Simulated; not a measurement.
# Energy of Sn along a strain of the cell

System: Sn (Immm, 1 atom in the cell).
Method: DFT PBEsol, scalar-relativistic, plane waves, PAW, no spin polarisation.

The 7 runs differ only in the geometry, by a strain of the cell at fixed fractional positions. Against run 4, the strain is εxx = −0.97 η and εyy = η. The structure derives from an entry of the Crystallography Open Database.

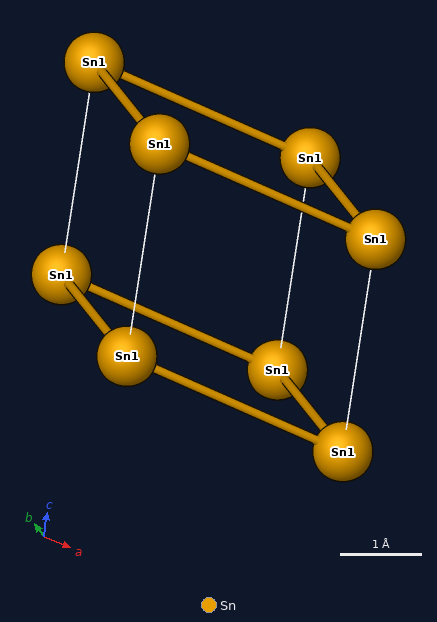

Figure 1. The structure of run 4 (ball-and-stick view of the reduced cell, seen slightly off an axis; atoms are numbered from 1 in the order of the input). An atom can appear more than once, as a periodic image.

## Input of run 4
```yaml
crystal:
  lattice:
    - [-1.61461125, 1.56688875, 2.91565]
    - [1.61461125, -1.56688875, 2.91565]
    - [1.61461125, 1.56688875, -2.91565]
  atoms:
    - { symbol: Sn, position: [0.0, 0.0, 0.0] }
basis:
  ecutwfc: 420
kpoints:
  mp_grid: { grid: [20, 20, 20] }
hamiltonian:
  xc: pbesol
scf:
  occupations: { method: gaussian, width: 0.15 }
output:
  forces: true
  stress: true
  eigenvalues: true
```

Command:
```bash
dft run input.yaml --threads 1 --pin off --max-ram 2560MiB --backend cpu --events-out ev --progress --plain --runs-dir out
```

Lattice vectors (Å) and fractional positions of run 4:
```
  -1.614611    1.566889    2.915650
   1.614611   -1.566889    2.915650
   1.614611    1.566889   -2.915650
Sn  0.000000  0.000000  0.000000
```

Run 3 differs from it as follows:
```diff
-    - [-1.61461125, 1.56688875, 2.91565]
-    - [1.61461125, -1.56688875, 2.91565]
-    - [1.61461125, 1.56688875, -2.91565]
+    - [-1.626541875, 1.554958125, 2.91565]
+    - [1.626541875, -1.554958125, 2.91565]
+    - [1.626541875, 1.554958125, -2.91565]
```

## Results, with one run withheld

```tsv
run	strain parameter η (%)	free energy per atom, from the lowest run given (meV)	pressure (GPa)
1	−3.0457	23.64	−3.54
2	−2.2843	16.49	−3.72
3	−0.7614	?	?
4	0.0000	2.30	−4.05
5	0.7614	0.00	−4.09
6	4.5685	10.62	−3.86
7	7.6142	42.12	−3.11
```

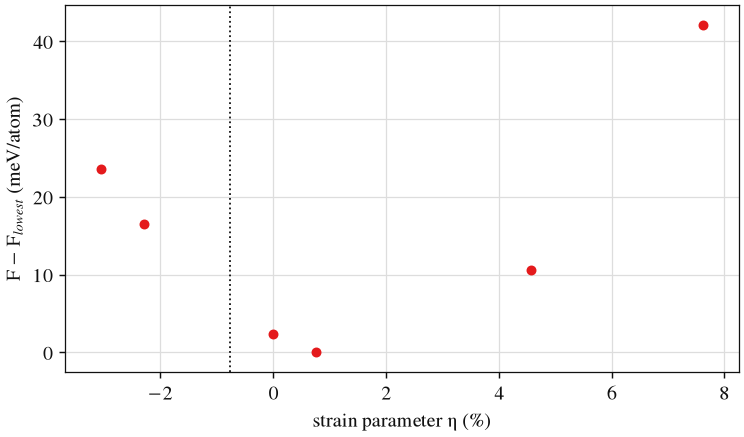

Figure 2. Free energy per atom of the runs given; the dotted line marks run 3.

Fit the runs given and predict run 3.

A cubic polynomial in the coordinate, fitted to the 6 runs given, misses them by at most 0.23 meV per atom. With x = η − 1.2690, it reads F = −0.31762 − 0.48853 x + 1.1612 x² − 0.0046785 x³ (meV per atom). At run 3 it gives 5.50 meV per atom, and the run itself gives 5.89. The fit has its minimum at η = 1.4796 %.

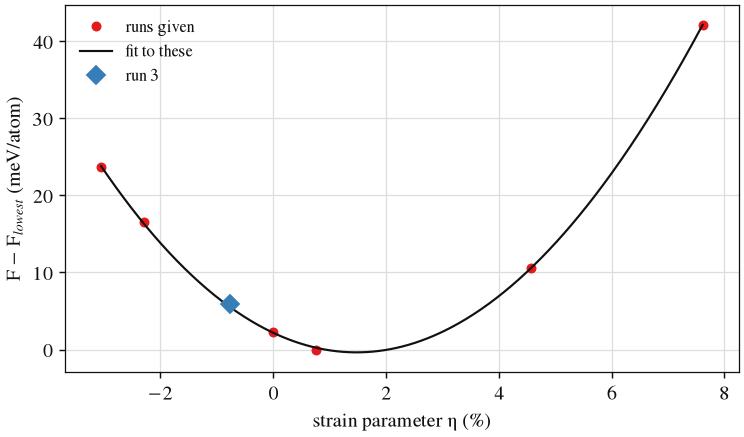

Figure 3. The fit and the withheld run.

## Output, shortened to warnings, some set-up lines, iterations and results (run 3)
```
Basis set: ecut = 420 eV, 569 PW (Γ), exchange–correlation on 50×50×50 points (8 copies of the dense FFT grid, shifted against one another)
Symmetry: 8 space group operations
k-points: 1166 of 8000
Initial density: superposition of atomic densities (neutral atoms: chi_scale 0, normalization atom), corrected by the library's trained network
[...]
SCF iter   1: F=—  HF=-5949.678775 eV  |F-HF|=—  |Δ(HF+E_count)|=         —  Δρ=2.64e-3  dr2=1.28e-3  ethr=1.77e-3  ⟨swp⟩=5.0  Hψ=74550  notcnv=0
SCF iter   2: F=—  HF=-5949.677599 eV  |F-HF|=—  |Δ(HF+E_count)|=   1.18e-3  Δρ=1.28e-3  dr2=3.50e-4  ethr=9.14e-6  ⟨swp⟩=2.1  Hψ=24441  notcnv=0
SCF iter   3: F=—  HF=-5949.677481 eV  |F-HF|=—  |Δ(HF+E_count)|=   1.19e-4  Δρ=1.92e-4  dr2=1.01e-5  ethr=2.50e-6  ⟨swp⟩=2.0  Hψ=20760  notcnv=0
SCF iter   4: F=—  HF=-5949.677480 eV  |F-HF|=—  |Δ(HF+E_count)|=   1.10e-6  Δρ=1.62e-4  dr2=7.20e-6  ethr=7.24e-8  ⟨swp⟩=2.0  Hψ=20838  notcnv=0
SCF iter   5: F=—  HF=-5949.677475 eV  |F-HF|=—  |Δ(HF+E_count)|=   4.91e-6  Δρ=4.61e-5  dr2=8.15e-7  ethr=5.15e-8  ⟨swp⟩=2.2  Hψ=19549  notcnv=0
SCF iter   6: F=-5949.677474 eV  HF=-5949.677474 eV  |F-HF|=1.78e-8  |Δ(HF+E_count)|=   5.88e-7  Δρ=7.52e-6  dr2=2.04e-8  ethr=7.14e-10  ⟨swp⟩=4.2  Hψ=61699  notcnv=0
SCF 1 converged in 6 iterations: F = -5949.677474 eV  dr2 = 2.04e-8
SCF converged after 6 iterations
Free energy (F): -5949.677474 eV
Harris-Foulkes:  -5949.677474 eV  (|F-HF|=1.78e-8)
Internal energy: -5949.670407 eV  (E = F + TS)
E sigma→0 (E₀):  -5949.673941 eV
Entropy (-TS):   -0.007067 eV (-7.067 meV/atom)
Fermi energy:    9.551642 eV
--- Per-component energies (eV) ---
  E_band       = -97.988906
  E_kinetic    = 185.528231
  E_local      = -890.982337  (includes V_loc(G=0)·N_el)
  E_nonlocal   = -30.958123
  E_hartree    = 543.491139
  E_xc         = -379.160949
  E_vxc        = -96.616048  (∫ρ·V_xc dr)
  E_paw        = -4063.389276  (= ΣΔE_a)
  E_vpaw       = -351.948853  (= ΣTr[D̂ρ^β])
  E_aug_tail   = -0.000000  (compensation charges beyond the density's cutoff)
  E_ewald      = -1314.483932
  E_core_change = 0.284840  (= ΣΔE_core)
  E_smearing   = -0.007067  (= −TS)
  E_closure    = 0.000000  (closes the sum)
  Σ components = -5949.677474   (vs F -5949.677474, Δ=0.00e0)
--- Forces (eV/Å), atoms counted from 1 ---
  atom   1  Sn     0.00000000     0.00000000    -0.00000000
  max |Σ_I F_I| component: 9.86e-32 eV/Å
--- Stress (GPa, compression-positive) ---
       -4.682697       0.000000       0.000000
        0.000000      -1.516324       0.000000
        0.000000       0.000000      -5.708261
  P = ⅓ Tr σ = -3.9691 GPa (-39.691 kbar)
```

Timing: 7 timed runs behind this (PBEsol single point) needed 7.3 to 7.7 s of wall time each (median 7.5 s), on one thread of AMD EPYC 9R45 (Zen 5). The hosts were shared, so the times are rough. The program was a development build.
